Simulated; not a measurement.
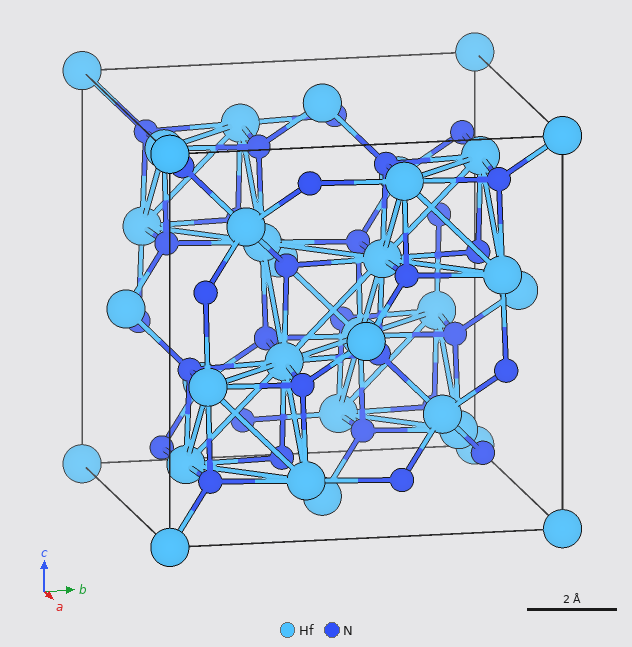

The image is a ball-and-stick drawing of a crystal, viewed slightly off an axis. Lines trace the edges of the conventional unit cell.

Hf3N4, space group Fd-3m (No. 227), a = 9.043 Å, b = 9.043 Å, c = 9.043 Å, α = 90.00°, β = 90.00°, γ = 90.00°. Its origin is a structure listed in the Materials Project. Earlier steps of the study may have refined or changed the cell and positions. A calculation with the program used it as input.

This one geometry was computed with an electronic-structure code (DFT, plane waves, PAW) at five levels of theory: HSE06, PBE with spin-orbit coupling, PBE0, r2SCAN and PBE. It was relaxed beforehand with r2SCAN.

Which level gives the highest pressure at this volume, and what does that say about its equilibrium volume?

Answer. Highest: PBE with spin-orbit coupling (3.0 GPa) and PBE (3.4 GPa), which points to the largest equilibrium volume. Lowest, with the smallest volume: HSE06 (0.1 GPa), PBE0 (0.2 GPa) and r2SCAN (0.0 GPa). Levels within 0.5 GPa of each other can't be told apart.

How does the band gap change with the level of theory?

Answer. PBE: a gap of 0.90 eV, indirect; PBE with spin-orbit coupling: a gap of 0.91 eV, indirect; r2SCAN: a gap of 1.29 eV, indirect; HSE06: a gap of 1.93 eV, indirect; PBE0: a gap of 2.62 eV, indirect.

Collect the results in a table.

Answer.
| level | cutoff (eV) | k-mesh of the run's cell | gap (eV) | pressure (GPa) |
| --- | --- | --- | --- | --- |
| HSE06 | 420 | 4×4×4 | 1.93 | 0.1 |
| PBE with spin-orbit coupling | 420 | 6×6×6 | 0.91 | 3.0 |
| PBE0 | 420 | 4×4×4 | 2.62 | 0.2 |
| r2SCAN | 500 | 6×6×6 | 1.29 | 0.0 |
| PBE | 420 | 6×6×6 | 0.90 | 3.4 |

Gaps are taken on the k-mesh, the band path or extra points of each run.

Time and hardware: 5 timed runs behind this (inputs of 14 atoms) took 4.3 s to 2.3 min of wall time each (median 11 s), on one NVIDIA H100 GPU, with 2 threads of AMD EPYC 7R13 (Zen 3). Of these: r2SCAN single point, 4.3 s; PBE band structure, 11 s; HSE06 single point, 2.2 min; PBE0 single point, 2.3 min. This isn't a like-for-like benchmark. The hosts were shared with other jobs. The program was a development build.
